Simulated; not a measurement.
## Run report: Pd, geometry relaxation (part 1 of 2)

- system: Pd (slab, 4 atoms in the cell)
- method: DFT PBE, scalar-relativistic, plane waves, PAW, no spin polarisation

The structure derives from an entry of the Crystallography Open Database. The input holds or restrains some coordinates. Figures and captions count atoms from 1; the log counts them from 0 in places.

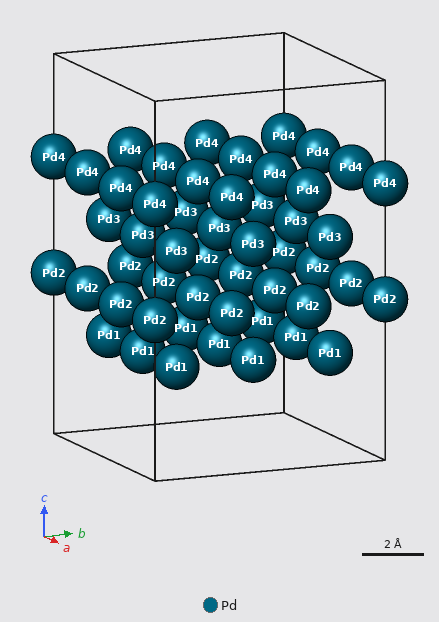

Figure 1. The input geometry (spheres-only view of the 3 × 3 repeat of the cell, with the vacuum cut short, seen slightly off an axis; atoms are numbered from 1 in the order of the input). An atom can appear more than once, as a periodic image.

Summary

- outcome: converged under the restraints of the input
- electrons treated: 72
- free energy: −27889.9359 eV
- work function, top face: 5.08 eV
- work function, bottom face: 5.09 eV
- Fermi energy: 3.164 eV
- gap on the k-point mesh: none (metallic)
- final volume: 178.07 Å³
- work function (upper face): 5.08 eV
- largest force (length of the vector) at the end, held atoms and coordinates included: 0.126 eV/Å
- hardware: 1 thread of AMD EPYC (Zen 3), 24 GiB of memory available, shared host
- wall time: 42 s
- peak memory: 0.49 GiB

Remarks

Warnings of the run: the exchange-correlation potential is rough where the density is thin.

The input
```yaml
crystal:
  lattice:
    - [2.787680625, 0.0, 0.0]
    - [0.0, 2.787680625, 0.0]
    - [0.0, 0.0, 22.9135636212]
  atoms:
    - { symbol: Pd, position: [0.5, 0.5, 0.3709593209] }
    - { symbol: Pd, position: [0.0, 0.0, 0.4569864403] }
    - { symbol: Pd, position: [0.5, 0.5, 0.5430135597] }
    - { symbol: Pd, position: [0.0, 0.0, 0.6290406791] }
basis:
  ecutwfc: 420
kpoints:
  mp_grid: { grid: [10, 10, 1] }
hamiltonian:
  xc: pbe
scf:
  occupations: { method: gaussian, width: 0.1 }
output:
  forces: true
  eigenvalues: true
  write_density: true
  write_potential: true
  elf: true
  volumetric_format: npy
relax:
  adjacent_minimum: "off"
  f_tol: 0.03
  max_steps: 70
  constraints: [{ sites: [0, 1] }]
efield:
  axis: 3
  dipole_correction: true
```

Command:
```bash
dft run input.yaml --threads 1 --pin off --max-ram 2560MiB --backend cpu --events-out ev --progress --plain --runs-dir out
```

Output
```
Engine: dft, x86_64-unknown-linux-gnu
Pseudopotentials: kind: paw
Pseudopotential: Pd, paw, valence charge 18, recommended cutoff 420 eV (normal), Pd.paw
Functional definition: PBE
  parameter kappa = 0.804
  parameter beta = 0.06672455060314922
  exchange = pbe_x(kappa = kappa, mu = beta*pi^2/3)
  correlation = pbe_c(beta = beta)
Crystal: 4 atoms, lattice volume = 178.065 Å³
Basis set: ecut = 420 eV, 3537 PW (Γ), exchange–correlation on 40×40×320 points (8 copies of the dense FFT grid, shifted against one another)
Bands: 44, of which v1, the nominal top of the filled ones, is band 36 counted from 1 (35 counted from 0)
Symmetry: 8 space group operations
k-points: 21 of 100
Non-local potential: Pd, projectors of the file, l = 0: 2, l = 1: 2, l = 2: 2, l = 3: 1
PAW form: soft (Blöchl's): semilocal exchange-correlation on the pseudo side does not see the compensation charge
PAW one-centre angular grid: Pd, 590 points (default); XC on 64 Gauss nodes
Initial density: superposition of atomic densities (neutral atoms: chi_scale 0, normalization atom), corrected by the library's trained network
Initial wavefunctions: pseudopotential atomic-orbital guess
Functional: x = pbe(κ = 0.804, μ = 0.2195149727645171), c = pbe(β = 0.06672455060314922)
SCF iter   1: F=—  HF=-27889.952247 eV  |F-HF|=—  |Δ(HF+E_count)|=         —  Δρ=8.49e-3  dr2=5.83e-1  ethr=1.77e-3  p=0.000 e·Å  D=1.38e-13 V/Å  ΔV_dip=-0.00 eV  dr2_dipole=9.52e-8  V_vac-E_F(+/−)=4.83/4.83 eV  ⟨swp⟩=8.4  Hψ=4033  notcnv=0  defer=6
efield: sawtooth ramp at fractional position 0.9500 (placed from the atoms, in the widest stretch of the axis that holds none; the zero of the levels goes with the place), width 0.1000; the density the first Hamiltonian is built on has a dipole p = 0.000 e·Å; the dipole correction subtracts the counter field D = 1.38e-13 V/Å, which shifts the + side's vacuum level by -0.00 eV against the − side's; the planar-averaged density in the ramp window peaks in size at 2.1e-5 e/Å³
preconditioner: auto → LDOS  [metal: Δε(μ)=0.007 eV  Ē_g=6.768 eV  σ=0.100 eV  W_gap=0.04  n_scr=36 (ndim 8)  ℏωp=17.6 eV  f_vac=0.600  D(μ)=11.26/eV (n_scr^D=136)  β→1.0]
SCF iter   2: F=—  HF=-27889.943366 eV  |F-HF|=—  |Δ(HF+E_count)|=   8.88e-3  Δρ=6.91e-3  dr2=1.60e-1  ethr=8.09e-4  p=-0.000 e·Å  D=-1.19e-5 V/Å  ΔV_dip=0.00 eV  dr2_dipole=3.62e-8  V_vac-E_F(+/−)=5.10/5.10 eV  ⟨swp⟩=2.4  Hψ=1220  notcnv=0  defer=40
SCF iter   3: F=—  HF=-27889.938223 eV  |F-HF|=—  |Δ(HF+E_count)|=   5.14e-3  Δρ=3.02e-3  dr2=1.09e-1  ethr=2.22e-4  p=-0.000 e·Å  D=-5.26e-6 V/Å  ΔV_dip=0.00 eV  dr2_dipole=2.22e-8  V_vac-E_F(+/−)=5.02/5.02 eV  ⟨swp⟩=2.5  Hψ=1400  notcnv=0  defer=40
SCF iter   4: F=—  HF=-27889.932985 eV  |F-HF|=—  |Δ(HF+E_count)|=   5.24e-3  Δρ=1.43e-3  dr2=4.89e-3  ethr=1.51e-4  p=-0.000 e·Å  D=-4.90e-6 V/Å  ΔV_dip=0.00 eV  dr2_dipole=1.03e-8  V_vac-E_F(+/−)=5.10/5.10 eV  ⟨swp⟩=1.5  Hψ=900  notcnv=0  defer=40
SCF iter   5: F=—  HF=-27889.933315 eV  |F-HF|=—  |Δ(HF+E_count)|=   3.30e-4  Δρ=4.19e-4  dr2=3.33e-4  ethr=6.79e-6  p=-0.000 e·Å  D=-3.96e-6 V/Å  ΔV_dip=0.00 eV  dr2_dipole=1.15e-9  V_vac-E_F(+/−)=5.10/5.10 eV  ⟨swp⟩=2.4  Hψ=1378  notcnv=0  defer=40
SCF iter   6: F=—  HF=-27889.933424 eV  |F-HF|=—  |Δ(HF+E_count)|=   1.09e-4  Δρ=7.50e-5  dr2=1.93e-5  ethr=4.63e-7  p=-0.000 e·Å  D=-1.75e-7 V/Å  ΔV_dip=0.00 eV  dr2_dipole=3.89e-10  V_vac-E_F(+/−)=5.09/5.09 eV  ⟨swp⟩=2.1  Hψ=1267  notcnv=0  defer=40
SCF iter   7: F=-27889.933436 eV  HF=-27889.933436 eV  |F-HF|=1.38e-7  |Δ(HF+E_count)|=   1.16e-5  Δρ=2.82e-5  dr2=2.30e-6  ethr=2.68e-8  p=-0.000 e·Å  D=-2.31e-7 V/Å  ΔV_dip=0.00 eV  dr2_dipole=1.85e-11  V_vac-E_F(+/−)=5.09/5.09 eV  ⟨swp⟩=19.8  Hψ=8488  notcnv=0
SCF 1 converged in 7 iterations: F = -27889.933436 eV  dr2 = 2.30e-6
  greatest PAW one-centre occupation: 0.999 electrons in one spin orbital (limit 2), on the Pd atom at site 0 (counted from 0), in its partial waves of l = 0
relax step   1: F+E_penalty+E_count = -27889.93343564 eV  Δ(F+E_penalty+E_count) = +0.000e0 eV  max|allowed force component| = 1.261e-1 eV/Å  Δτ_max = 0.0000 Å  (7 SCF iters, dr2 threshold 2.25e-5 eV, accepted)
Initial density: handed on by an earlier stage of this run
Initial wavefunctions: those handed on with the density
iter 1 solved again at ethr=2.63e-4 eV; its pass at ethr=3.10e-3 eV (dr2=1.89e-1 eV) is discarded
SCF iter   1: F=—  HF=-27889.943570 eV  |F-HF|=—  |Δ(HF+E_count)|=         —  Δρ=5.10e-3  dr2=1.70e-1  ethr=2.63e-4  p=0.000 e·Å  D=1.93e-7 V/Å  ΔV_dip=-0.00 eV  dr2_dipole=4.01e-2  V_vac-E_F(+/−)=5.07/5.07 eV  ⟨swp⟩=1.0  Hψ=3011  notcnv=0  defer=39
efield: sawtooth ramp at fractional position 0.9500 (handed on by an earlier solve), width 0.1000; the density the first Hamiltonian is built on has a dipole p = 0.000 e·Å; the dipole correction subtracts the counter field D = 1.93e-7 V/Å, which shifts the + side's vacuum level by -0.00 eV against the − side's; the planar-averaged density in the ramp window peaks in size at 8.9e-7 e/Å³
preconditioner: auto → LDOS  [metal: Δε(μ)=0.009 eV  Ē_g=6.933 eV  σ=0.100 eV  W_gap=0.05  n_scr=36 (ndim 8)  ℏωp=17.6 eV  f_vac=0.601  D(μ)=10.71/eV (n_scr^D=120)  β→1.0]
SCF iter   2: F=—  HF=-27889.942033 eV  |F-HF|=—  |Δ(HF+E_count)|=   1.54e-3  Δρ=2.92e-3  dr2=6.08e-2  ethr=2.36e-4  p=-0.005 e·Å  D=-5.15e-3 V/Å  ΔV_dip=0.12 eV  dr2_dipole=1.76e-2  V_vac-E_F(+/−)=5.20/5.08 eV  ⟨swp⟩=2.0  Hψ=1360  notcnv=0  defer=39
SCF iter   3: F=—  HF=-27889.935938 eV  |F-HF|=—  |Δ(HF+E_count)|=   6.10e-3  Δρ=1.27e-3  dr2=1.32e-2  ethr=8.45e-5  p=0.000 e·Å  D=2.18e-4 V/Å  ΔV_dip=-0.00 eV  dr2_dipole=3.13e-3  V_vac-E_F(+/−)=5.08/5.08 eV  ⟨swp⟩=2.0  Hψ=1393  notcnv=0  defer=39
SCF iter   4: F=—  HF=-27889.935544 eV  |F-HF|=—  |Δ(HF+E_count)|=   3.94e-4  Δρ=4.74e-4  dr2=9.31e-4  ethr=1.83e-5  p=0.000 e·Å  D=1.76e-4 V/Å  ΔV_dip=-0.00 eV  dr2_dipole=1.27e-4  V_vac-E_F(+/−)=5.08/5.09 eV  ⟨swp⟩=2.1  Hψ=1127  notcnv=0  defer=39
SCF iter   5: F=—  HF=-27889.935532 eV  |F-HF|=—  |Δ(HF+E_count)|=   1.21e-5  Δρ=2.17e-4  dr2=1.90e-4  ethr=1.29e-6  p=0.000 e·Å  D=2.12e-4 V/Å  ΔV_dip=-0.00 eV  dr2_dipole=1.71e-5  V_vac-E_F(+/−)=5.08/5.09 eV  ⟨swp⟩=2.0  Hψ=1270  notcnv=0  defer=39
SCF iter   6: F=—  HF=-27889.935555 eV  |F-HF|=—  |Δ(HF+E_count)|=   2.30e-5  Δρ=1.16e-4  dr2=7.37e-5  ethr=2.64e-7  p=0.000 e·Å  D=2.30e-4 V/Å  ΔV_dip=-0.01 eV  dr2_dipole=1.22e-7  V_vac-E_F(+/−)=5.08/5.09 eV  ⟨swp⟩=1.8  Hψ=1045  notcnv=0  defer=39
SCF iter   7: F=—  HF=-27889.935558 eV  |F-HF|=—  |Δ(HF+E_count)|=   3.00e-6  Δρ=6.81e-5  dr2=3.01e-5  ethr=1.02e-7  p=0.000 e·Å  D=1.69e-4 V/Å  ΔV_dip=-0.00 eV  dr2_dipole=6.67e-8  V_vac-E_F(+/−)=5.08/5.09 eV  ⟨swp⟩=1.5  Hψ=936  notcnv=0  defer=39
SCF iter   8: F=—  HF=-27889.935559 eV  |F-HF|=—  |Δ(HF+E_count)|=   8.03e-7  Δρ=1.70e-5  dr2=2.14e-6  ethr=4.18e-8  p=0.000 e·Å  D=1.27e-4 V/Å  ΔV_dip=-0.00 eV  dr2_dipole=2.12e-7  V_vac-E_F(+/−)=5.08/5.09 eV  ⟨swp⟩=1.4  Hψ=945  notcnv=0  defer=39
iter 9 did not close the SCF: its close was put off until two iterations running show no level that it waits for move by more than its bar (scf_convergence_deferred on its scf_iter line)
SCF iter   9: F=-27889.935559 eV  HF=-27889.935559 eV  |F-HF|=4.37e-8  |Δ(HF+E_count)|=   5.42e-7  Δρ=6.94e-6  dr2=1.61e-7  ethr=1.38e-9  p=0.000 e·Å  D=1.46e-4 V/Å  ΔV_dip=-0.00 eV  dr2_dipole=1.10e-8  V_vac-E_F(+/−)=5.08/5.09 eV  ⟨swp⟩=19.2  Hψ=7564  notcnv=0
iter 10 did not close the SCF: its close was put off until two iterations running show no level that it waits for move by more than its bar (scf_convergence_deferred on its scf_iter line)
SCF iter  10: F=-27889.935559 eV  HF=-27889.935559 eV  |F-HF|=4.54e-9  |Δ(HF+E_count)|=   3.56e-8  Δρ=3.56e-6  dr2=6.26e-8  ethr=2.23e-10  p=0.000 e·Å  D=1.48e-4 V/Å  ΔV_dip=-0.00 eV  dr2_dipole=8.49e-10  V_vac-E_F(+/−)=5.08/5.09 eV  ⟨swp⟩=9.8  Hψ=6893  notcnv=0
SCF iter  11: F=-27889.935559 eV  HF=-27889.935559 eV  |F-HF|=9.68e-9  |Δ(HF+E_count)|=   3.50e-8  Δρ=2.31e-6  dr2=1.84e-8  ethr=8.70e-11  p=0.000 e·Å  D=1.53e-4 V/Å  ΔV_dip=-0.00 eV  dr2_dipole=1.04e-10  V_vac-E_F(+/−)=5.08/5.09 eV  ⟨swp⟩=9.7  Hψ=6059  notcnv=0
SCF 2 converged in 11 iterations: F = -27889.935559 eV  dr2 = 1.84e-8
  greatest PAW one-centre occupation: 0.999 electrons in one spin orbital (limit 2), on the Pd atom at site 3 (counted from 0), in its partial waves of l = 0
relax step   2: F+E_penalty+E_count = -27889.93555922 eV  Δ(F+E_penalty+E_count) = -2.124e-3 eV  max|allowed force component| = 5.595e-2 eV/Å  Δτ_max = 0.0630 Å  (11 SCF iters, dr2 threshold 9.94e-7 eV, accepted)
SCF iter   1: F=—  HF=-27889.936365 eV  |F-HF|=—  |Δ(HF+E_count)|=         —  Δρ=1.22e-3  dr2=8.89e-3  ethr=1.60e-4  p=0.000 e·Å  D=1.54e-4 V/Å  ΔV_dip=-0.00 eV  dr2_dipole=1.94e-3  V_vac-E_F(+/−)=5.09/5.09 eV  ⟨swp⟩=2.9  Hψ=1718  notcnv=0  defer=39
efield: sawtooth ramp at fractional position 0.9500 (handed on by an earlier solve), width 0.1000; the density the first Hamiltonian is built on has a dipole p = 0.000 e·Å; the dipole correction subtracts the counter field D = 1.54e-4 V/Å, which shifts the + side's vacuum level by -0.00 eV against the − side's; the planar-averaged density in the ramp window peaks in size at 1.5e-6 e/Å³
preconditioner: auto → LDOS  [metal: Δε(μ)=0.008 eV  Ē_g=6.918 eV  σ=0.100 eV  W_gap=0.05  n_scr=36 (ndim 8)  ℏωp=17.6 eV  f_vac=0.601  D(μ)=10.88/eV (n_scr^D=120)  β→1.0]
SCF iter   2: F=—  HF=-27889.936335 eV  |F-HF|=—  |Δ(HF+E_count)|=   3.00e-5  Δρ=7.46e-4  dr2=3.91e-3  ethr=1.23e-5  p=0.001 e·Å  D=1.51e-3 V/Å  ΔV_dip=-0.03 eV  dr2_dipole=1.13e-3  V_vac-E_F(+/−)=5.05/5.09 eV  ⟨swp⟩=2.0  Hψ=1491  notcnv=0  defer=39
SCF iter   3: F=—  HF=-27889.935912 eV  |F-HF|=—  |Δ(HF+E_count)|=   4.23e-4  Δρ=3.03e-4  dr2=1.01e-3  ethr=5.44e-6  p=0.000 e·Å  D=1.41e-4 V/Å  ΔV_dip=-0.00 eV  dr2_dipole=2.73e-4  V_vac-E_F(+/−)=5.08/5.09 eV  ⟨swp⟩=2.0  Hψ=1309  notcnv=0  defer=39
SCF iter   4: F=—  HF=-27889.935902 eV  |F-HF|=—  |Δ(HF+E_count)|=   1.02e-5  Δρ=1.77e-4  dr2=1.27e-4  ethr=1.40e-6  p=0.000 e·Å  D=1.08e-4 V/Å  ΔV_dip=-0.00 eV  dr2_dipole=2.49e-5  V_vac-E_F(+/−)=5.08/5.09 eV  ⟨swp⟩=2.0  Hψ=1017  notcnv=0  defer=39
SCF iter   5: F=—  HF=-27889.935887 eV  |F-HF|=—  |Δ(HF+E_count)|=   1.56e-5  Δρ=4.20e-5  dr2=1.43e-5  ethr=1.76e-7  p=0.000 e·Å  D=9.85e-5 V/Å  ΔV_dip=-0.00 eV  dr2_dipole=2.69e-6  V_vac-E_F(+/−)=5.08/5.09 eV  ⟨swp⟩=2.0  Hψ=1184  notcnv=0  defer=39
SCF iter   6: F=—  HF=-27889.935945 eV  |F-HF|=—  |Δ(HF+E_count)|=   5.86e-5  Δρ=2.52e-5  dr2=3.40e-6  ethr=1.98e-8  p=0.000 e·Å  D=9.42e-5 V/Å  ΔV_dip=-0.00 eV  dr2_dipole=5.99e-8  V_vac-E_F(+/−)=5.08/5.09 eV  ⟨swp⟩=1.8  Hψ=1089  notcnv=0  defer=39
SCF iter   7: F=—  HF=-27889.935946 eV  |F-HF|=—  |Δ(HF+E_count)|=   5.89e-7  Δρ=1.51e-5  dr2=1.38e-6  ethr=4.72e-9  p=0.000 e·Å  D=1.10e-4 V/Å  ΔV_dip=-0.00 eV  dr2_dipole=2.07e-10  V_vac-E_F(+/−)=5.08/5.09 eV  ⟨swp⟩=1.5  Hψ=959  notcnv=0  defer=39
SCF iter   8: F=—  HF=-27889.935946 eV  |F-HF|=—  |Δ(HF+E_count)|=   1.63e-7  Δρ=4.59e-6  dr2=1.93e-7  ethr=1.91e-9  p=0.000 e·Å  D=1.21e-4 V/Å  ΔV_dip=-0.00 eV  dr2_dipole=1.68e-8  V_vac-E_F(+/−)=5.08/5.09 eV  ⟨swp⟩=1.4  Hψ=936  notcnv=0  defer=39
SCF iter   9: F=-27889.935946 eV  HF=-27889.935946 eV  |F-HF|=2.25e-9  |Δ(HF+E_count)|=   8.23e-8  Δρ=1.68e-6  dr2=1.11e-8  ethr=1.39e-10  p=0.000 e·Å  D=1.18e-4 V/Å  ΔV_dip=-0.00 eV  dr2_dipole=7.75e-10  V_vac-E_F(+/−)=5.08/5.09 eV  ⟨swp⟩=17.2  Hψ=6910  notcnv=0
SCF 3 converged in 9 iterations: F = -27889.935946 eV  dr2 = 1.11e-8
relax step   3: F+E_penalty+E_count = -27889.93594599 eV  Δ(F+E_penalty+E_count) = -3.868e-4 eV  max|allowed force component| = 8.944e-4 eV/Å  Δτ_max = 0.0167 Å  (9 SCF iters, accepted)
```

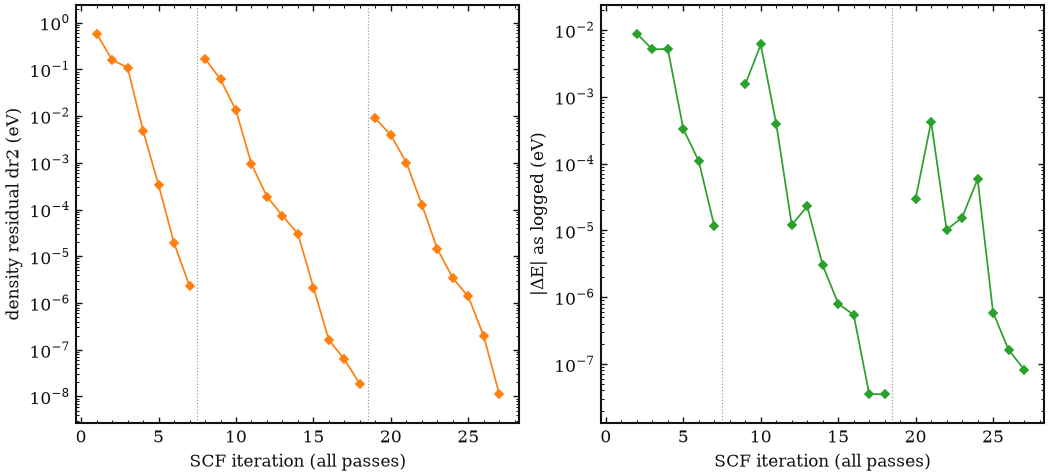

Figure 2. Convergence of the self-consistent field: density residual dr2 and size of the energy change against the SCF iteration. The dotted lines part the SCF passes of the relaxation: geometry steps, rejected trials and re-solves on a re-selected basis. The passes take 7, 11 and 9 iterations.
